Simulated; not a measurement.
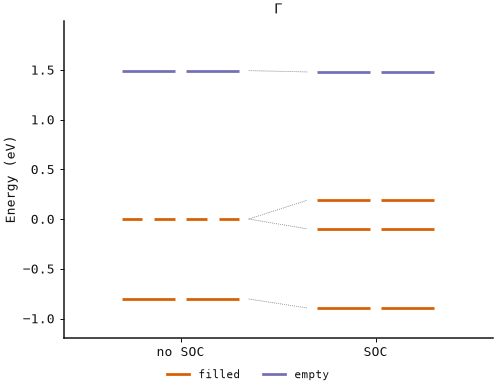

Levels at Γ, each bar one state with spin counted. Zero is the valence top without spin-orbit coupling, and the two sets are aligned on the mean of the six top valence states at Γ.

System: CuI, space group P4/nmm (No. 129), 4 atoms in the cell; a = 4.090 Å, c = 6.551 Å (tetragonal axes). Run without spin-orbit coupling: PBEsol, all-electron LAPW, 5×5×3 k mesh, Fermi-Dirac smearing of 0.05 eV. Run with it: PBEsol, all-electron LAPW, relativistic spinors, 5×5×3 k mesh, Fermi-Dirac smearing of 0.05 eV. Neither carries moments.

**How does spin-orbit coupling change the valence top at Γ?**

Without it a twofold level lies 0.804 eV above a single one. The coupling mixes them into three pairs, the lower two 0.288 and 1.083 eV under the top one.

**What happens to the direct gaps?**

The vertical gap goes from 1.49 to 1.29 eV at Γ.

**And the smallest gap over all k points computed?**

It narrows from 1.49 eV (valence top at Γ, conduction bottom at Γ) to 1.29 eV.

LDA, GGA and most meta-GGA functionals understate gaps. The usual form of CuI is zincblende.

Wall-clock times with 4 atoms in the input: PBEsol band structure, 29 s; PBEsol band structure with spin-orbit coupling, 4.1 min. They ran on 2 threads of Arm Neoverse V2. Each time covers all that its run computed. The hosts were shared, so the times are rough. The program was a development build.
